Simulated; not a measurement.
Zn18NO17 (cell charge −1, with a compensating background) (cell with a defect)

The calculation's input:

```
crystal:
  lattice:
    - [-4.9190861691, -2.8400357239, 5.2932331742]
    - [4.9190861691, -2.8400357239, 5.2932331742]
    - [1.0e-10, 5.6800714478, 5.2932331742]
  atoms:
    - { symbol: Zn, position: [0.6128166968, 0.6145493532, 0.2862055394] }
    - { symbol: Zn, position: [0.6119238129, 0.2781088228, 0.6103655761] }
    - { symbol: Zn, position: [0.2791700129, 0.9423118819, 0.2795006276] }
    - { symbol: Zn, position: [0.943090576, 0.2781140965, 0.2791803427] }
    - { symbol: Zn, position: [0.2790640225, 0.6118333222, 0.6103384349] }
    - { symbol: Zn, position: [0.6122587004, 0.9423055041, 0.9464314288] }
    - { symbol: Zn, position: [0.2773090906, 0.2768554151, 0.9445575551] }
    - { symbol: Zn, position: [0.9440272865, 0.9439562051, 0.6112779915] }
    - { symbol: Zn, position: [0.9430583046, 0.6118377752, 0.9463386838] }
    - { symbol: Zn, position: [0.5550887085, 0.2206936387, 0.2223414897] }
    - { symbol: Zn, position: [0.5620573762, 0.8822799969, 0.5553649042] }
    - { symbol: Zn, position: [0.2217506269, 0.5545999896, 0.2219260923] }
    - { symbol: Zn, position: [0.8892479211, 0.8817140167, 0.2301462725] }
    - { symbol: Zn, position: [0.222568165, 0.2220826401, 0.55667158] }
    - { symbol: Zn, position: [0.5546415618, 0.5545729405, 0.889059464] }
    - { symbol: Zn, position: [0.2226141711, 0.8895569966, 0.8898717118] }
    - { symbol: Zn, position: [0.8865171028, 0.5616344411, 0.5567919426] }
    - { symbol: Zn, position: [0.8894312901, 0.2220739393, 0.8898287227] }
    - { symbol: "N", position: [0.7394337581, 0.7366852751, 0.4044935625] }
    - { symbol: O, position: [0.7390636449, 0.4039462733, 0.7375540181] }
    - { symbol: O, position: [0.404624461, 0.0697264489, 0.4068813425] }
    - { symbol: O, position: [0.070255772, 0.4039654288, 0.4063432745] }
    - { symbol: O, position: [0.4035147623, 0.7384397933, 0.7387156481] }
    - { symbol: O, position: [0.7396275339, 0.0697428584, 0.0718689357] }
    - { symbol: O, position: [0.4036713354, 0.4024336408, 0.0709694713] }
    - { symbol: O, position: [0.0710092969, 0.0710706712, 0.7382503201] }
    - { symbol: O, position: [0.0714482109, 0.7384611899, 0.0707681761] }
    - { symbol: O, position: [0.6804953298, 0.3466856229, 0.3477695903] }
    - { symbol: O, position: [0.6817976589, 0.0169109447, 0.6849649169] }
    - { symbol: O, position: [0.3472629867, 0.679820833, 0.3477193671] }
    - { symbol: O, position: [0.0177190326, 0.0169292595, 0.3490514931] }
    - { symbol: O, position: [0.3490246203, 0.3487799361, 0.682349434] }
    - { symbol: O, position: [0.6804383066, 0.6798118195, 0.0145502824] }
    - { symbol: O, position: [0.349444484, 0.0149370566, 0.0166897427] }
    - { symbol: O, position: [0.0171670332, 0.6815404865, 0.6844374343] }
    - { symbol: O, position: [0.0151041058, 0.3487846641, 0.0162813112] }
  host:
    lattice:
      - [3.2793907794, 0.0, 0.0]
      - [-1.6396953897, 2.8400357239, 0.0]
      - [0.0, 0.0, 5.2932331742]
    atoms:
      - { symbol: Zn, position: [0.6666666667, 0.3333333333, 0.5006044116] }
      - { symbol: Zn, position: [0.3333333333, 0.6666666667, 0.0006044116] }
      - { symbol: O, position: [0.6666666667, 0.3333333333, 0.8797055884] }
      - { symbol: O, position: [0.3333333333, 0.6666666667, 0.3797055884] }
total_charge: -1
basis:
  ecutwfc: 420
  xc_grid: 2
kpoints:
  mp_grid: { grid: [2, 2, 2], shift: [0.5, 0.5, 0.5] }
hamiltonian:
  xc: pbe
scf:
  occupations: { method: gaussian, width: 0.01 }
output:
  forces: true
  stress: false
  eigenvalues: true
  charged_corrections:
    defect_position: [0.73767964, 0.73767964, 0.40434631]
    epsilon: [[10.5528, 0.0, 0.0], [0.0, 10.5528, 0.0], [0.0, 0.0, 11.5878]]
  write_density: true
  write_potential: true
  elf: true
  volumetric_format: npy
relax:
  adjacent_minimum: "off"
  f_tol: 0.025
  max_steps: 45
```

Command:

```sh
dft run input.yaml --threads 4 --pin off --max-ram 10240MiB --backend cpu --events-out ev --progress --plain --runs-dir out
```

The fields are those of the run's last geometry, not of the input's.

Level of theory: DFT PBE, scalar-relativistic, plane waves, PAW.

What can the converged valence pseudo-density and electron localisation function tell about the bonding?

Answer. Zn–N (1.93 Å): ρ is about 0.73 e/Å³ halfway; the ELF peaks at about 0.85 in the valence shell of N, 0.6 Å from its nucleus, and is about 0.40 at the midpoint.
Zn–O (2.00 Å): ρ is about 0.57 e/Å³ halfway; the ELF peaks at about 0.85 in the valence shell of O, 0.6 Å from its nucleus, and is about 0.25 at the midpoint (no shared electron pair shows on this line).
Zn–O (2.03 Å): the density is about 0.53 e/Å³ at the midpoint; the ELF peaks at about 0.85 in the valence shell of O, 0.6 Å from its nucleus, and is about 0.25 at the midpoint (no shared electron pair shows on this line).

Does the calculation make it a metal, or give it a gap?

Answer. It is gapped, with a Kohn–Sham gap of 1.6 eV on the k-point mesh, an upper bound to the gap of this method.

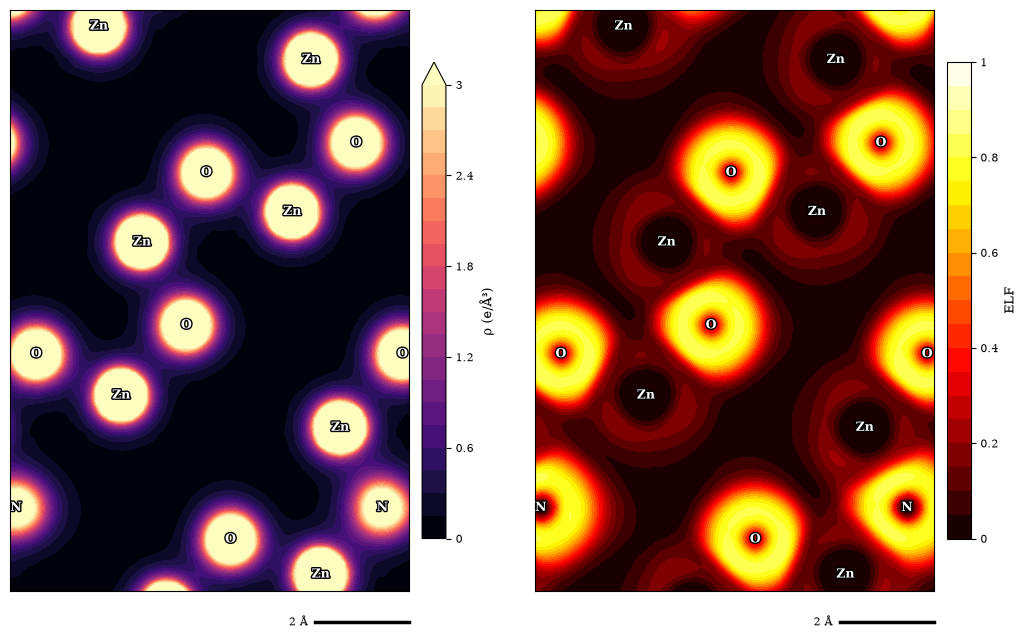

Computed valence pseudo-density and electron localisation function on the (11̄0) plane of the calculation cell, in this order. 

Core electrons are frozen (PAW), and the valence fields are smoothed inside the atomic spheres.

The PBE relaxation behind this (36 atoms in its input) took 33 s of wall time on 4 threads of Intel Xeon 6975P-C (Granite Rapids), with a peak memory of 2 GiB. The machine was shared, so the time is rough. The program was a development build.
